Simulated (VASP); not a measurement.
**Energy of CdO₂ along an even scaling of the cell**

System: CdO₂ (3 atoms in the cell).
Method: Kohn-Sham DFT of a periodic cell, PBEsol, VASP PAW PBE potentials, recommended, no spin polarisation (VASP 6.6.1).

The 7 runs differ only in the geometry, by an even scaling of the cell at fixed fractional positions. The structure derives from a Materials Project entry.

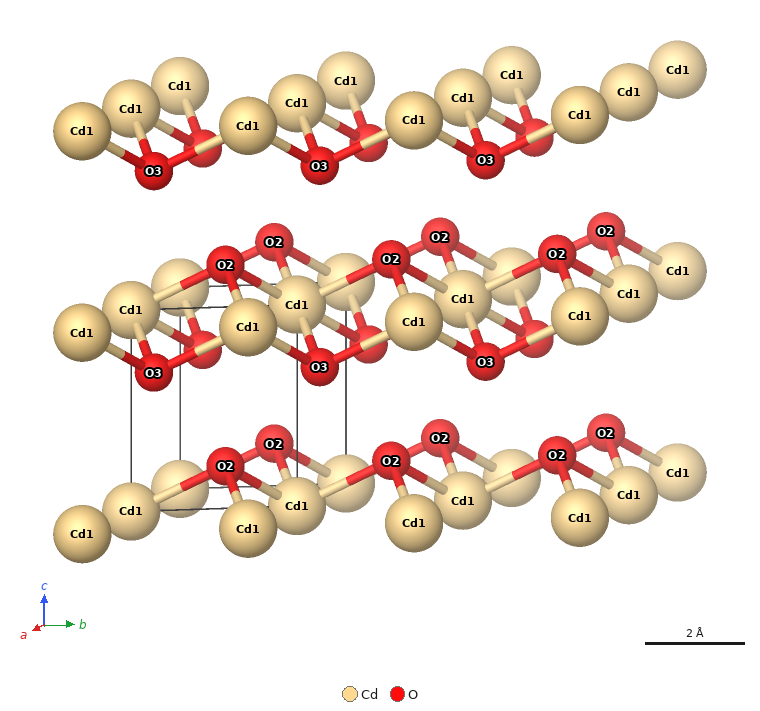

Figure 1. The structure of run 4 (ball-and-stick view of the cell of the calculation, repeated 2 × 3 × 2, seen slightly off an axis; atoms are numbered from 1 in the order of the input). An atom can appear more than once, as a periodic image.

**INCAR of run 4**
```
SYSTEM = CdO2
PREC = Accurate ; ENCUT = 520
EDIFF = 1E-7 ; ISMEAR = -1
SIGMA = 0.05 ; LREAL = .FALSE.
LASPH = .TRUE. ; NELM = 80
ALGO = Normal ; ISIF = 2
LWAVE = .FALSE. ; LCHARG = .FALSE.
GGA = PS ; NBANDS = 19
```

**KPOINTS of run 4**
```
regular mesh
0
G
  9 9 7
  0 0 0
```

**POSCAR of run 4**
```
CdO2
1.0
    3.4762295762      0.0000000000      0.0000000000
   -1.7381147881      3.0105031223      0.0000000000
    0.0000000000      0.0000000000      4.1480760000
Cd O
1 2
Direct
    0.0000000000      0.0000000000      0.0000000000
    0.3333333333      0.6666666667      0.2442190000
    0.6666666667      0.3333333333      0.7557810000
```

Command:
```bash
cat potpaw_PBE.64/Cd/POTCAR potpaw_PBE.64/O/POTCAR > POTCAR
mpirun -np 1 vasp_std > vasp.out
```

Run 3 differs from it as follows:
```diff
-    3.4762295762      0.0000000000      0.0000000000
-   -1.7381147881      3.0105031223      0.0000000000
-    0.0000000000      0.0000000000      4.1480760000
+    3.4528984734      0.0000000000      0.0000000000
+   -1.7264492367      2.9902977946      0.0000000000
+    0.0000000000      0.0000000000      4.1202357249
```

**Results, with one run withheld**

| run | volume per atom (Å³) | free energy per atom, from the lowest run given (meV) | pressure (GPa) |
| --- | --- | --- | --- |
| 1 | 13.602 | 0.00 | −4.37 |
| 2 | 13.891 | 9.28 | −6.23 |
| 3 | 14.181 | ? | ? |
| 4 | 14.470 | 36.94 | −9.28 |
| 5 | 14.760 | 54.54 | −10.51 |
| 6 | 15.049 | 74.20 | −11.58 |
| 7 | 15.338 | 95.67 | −12.50 |

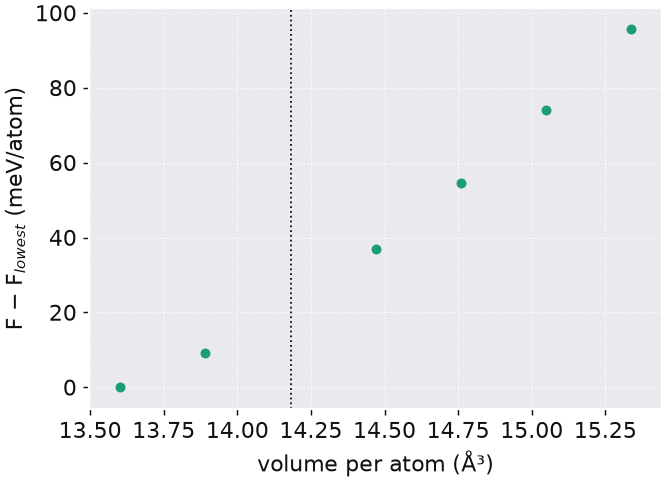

Figure 2. Free energy per atom of the runs given; the dotted line marks run 3.

Estimate the energy of run 3 from the others.

A cubic polynomial in V^(−2/3) (the Birch–Murnaghan form), fitted to the 6 runs given, misses them by at most 0.01 meV per atom. With x = V^(−2/3) − 0.16820 Å⁻², it reads F = 38.437 − 7441.3 x + 2.9122e+05 x² + 8.9125e+05 x³ (meV per atom). At run 3 it gives 21.76 meV per atom, and the run itself gives 21.74. The slope of the fit gives a pressure −dF/dV of −7.68 GPa there, and the run prints −7.86 GPa. The two needn't agree exactly: the fit is approximate, and the printed stress carries an error of its own. The fit has no minimum inside this range.

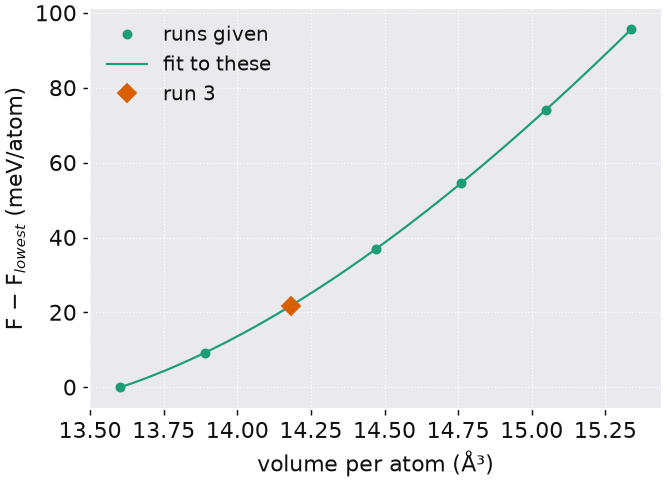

Figure 3. The fit and the withheld run.

**OSZICAR and lines of OUTCAR (run 3)**
```
N       E                     dE             d eps       ncg     rms          rms(c)
DAV:   1     0.167012503447E+03    0.16701E+03   -0.13664E+04  2678   0.124E+03
DAV:   2    -0.493681853579E+01   -0.17195E+03   -0.16638E+03  2909   0.314E+02
DAV:   3    -0.130352402511E+02   -0.80984E+01   -0.80018E+01  2993   0.727E+01
DAV:   4    -0.130808655789E+02   -0.45625E-01   -0.45608E-01  2803   0.556E+00
DAV:   5    -0.130810281356E+02   -0.16256E-03   -0.16256E-03  2929   0.315E-01    0.106E+01
DAV:   6    -0.116689350614E+02    0.14121E+01   -0.13296E+01  3564   0.532E+01    0.145E+01
DAV:   7    -0.113690117847E+02    0.29992E+00   -0.11679E+00  2715   0.127E+01    0.647E+00
DAV:   8    -0.113357228454E+02    0.33289E-01   -0.33217E-01  2848   0.640E+00    0.125E+00
DAV:   9    -0.113282788436E+02    0.74440E-02   -0.26832E-02  2780   0.183E+00    0.307E-01
DAV:  10    -0.113283319556E+02   -0.53112E-04   -0.30454E-03  2823   0.456E-01    0.898E-02
DAV:  11    -0.113284037608E+02   -0.71805E-04   -0.26033E-04  2760   0.174E-01    0.170E-02
DAV:  12    -0.113284069404E+02   -0.31796E-05   -0.41880E-05  2844   0.820E-02    0.311E-02
DAV:  13    -0.113284093169E+02   -0.23765E-05   -0.20315E-06  2721   0.141E-02    0.765E-03
DAV:  14    -0.113284089129E+02    0.40408E-06   -0.22801E-06  2826   0.185E-02    0.263E-03
DAV:  15    -0.113284088456E+02    0.67308E-07   -0.27218E-07  2749   0.464E-03
   1 F= -.11328409E+02 E0= -.11309148E+02  d E =-.385226E-01
[... from OUTCAR:]
  free energy    TOTEN  =       -11.32840885 eV
  energy without entropy =      -11.28988623  energy(sigma->0) =      -11.30914754
 E-fermi :  -0.5049     XC(G=0): -10.5203     alpha+bet : -6.9781
  free  energy   TOTEN  =       -11.3284088456 eV
  energy  without entropy=      -11.2898862293  energy(sigma->0) =      -11.30914754
```

Wall-clock times with 3 atoms in the input: PBEsol equation of state (6 runs), 45 to 52 s each; PBEsol single point, 53 s. They ran on one MPI rank of Intel Xeon Platinum 8488C (Sapphire Rapids). This isn't a like-for-like benchmark. The hosts were shared, so the times are rough.
